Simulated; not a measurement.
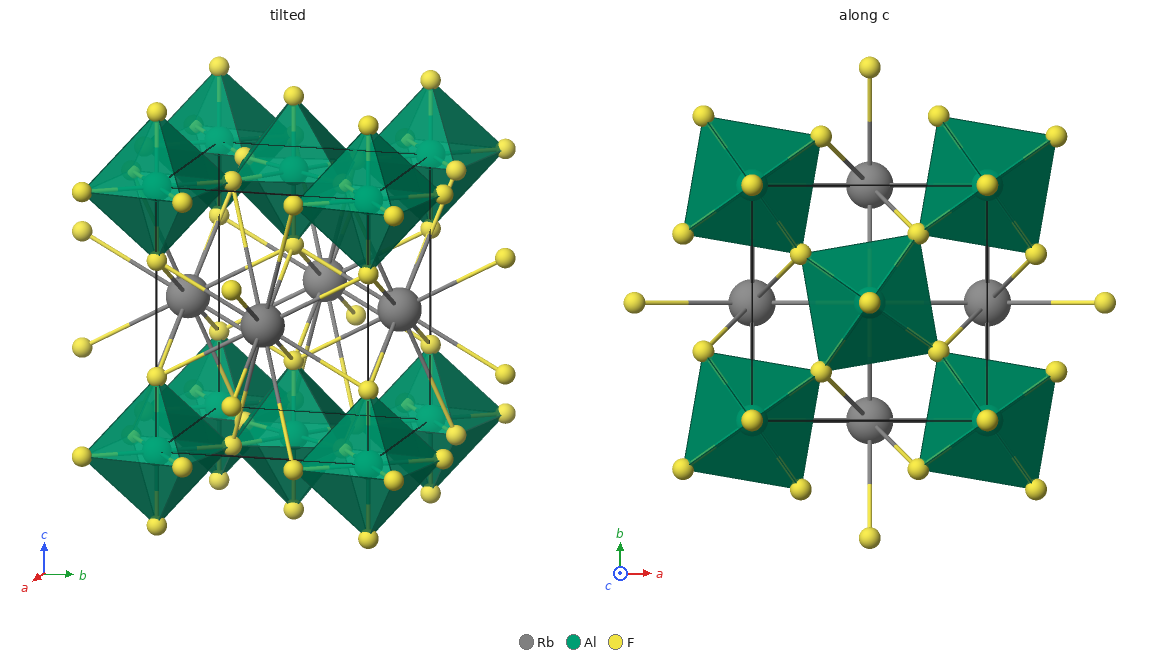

Crystal structure, polyhedral style, seen slightly off an axis and along the c axis. The conventional unit cell is outlined; an atom on or near a face, edge or corner is repeated at each equivalent position. Some neighbours outside the box are added. Cell: a = 5.116 Å, b = 5.116 Å, c = 6.288 Å, α = 90.00°, β = 90.00°, γ = 90.00°.

Describe the crystal.

Chemical formula RbAlF$_{4}$. The lattice is primitive tetragonal and the space group P4/mbm (No. 127). Atoms per cell: 12 (2 Rb, 2 Al, 8 F). The polyhedra are AlF6 octahedra; they share corners. Rb is linked to twelve F at about 2.9 to 3.5 Å. The coordination shell of Al holds six F in an octahedral arrangement at about 1.8 Å. F takes two kinds of site: 4g with two Rb and two Al (about 3.5 Å to Rb, 1.8 Å to Al); 4e with four Rb and one Al (about 2.9 Å to Rb, 1.8 Å to Al). With all bonds counted the structure is a three-dimensional framework. Leaving out the bonds to Rb, what remains is AlF4 layers parallel to (001).

The initial geometry was a structure as deposited in the Crystallography Open Database. The geometry comes from a coarse first relaxation with the program, DFT r2SCAN, scalar-relativistic, plane waves, PAW.

Timing: a run of the r2SCAN cell relaxation behind this (12 atoms in its input) took 3.3 min of wall time on one thread of Intel Xeon at 2.7 GHz, with a peak memory of 0.84 GiB. Launch command: `dft run input.yaml --threads 1 --pin off --max-ram 2560MiB --backend cpu --events-out ev --progress --plain --runs-dir out`. The host was shared with other jobs. The program was a development build.
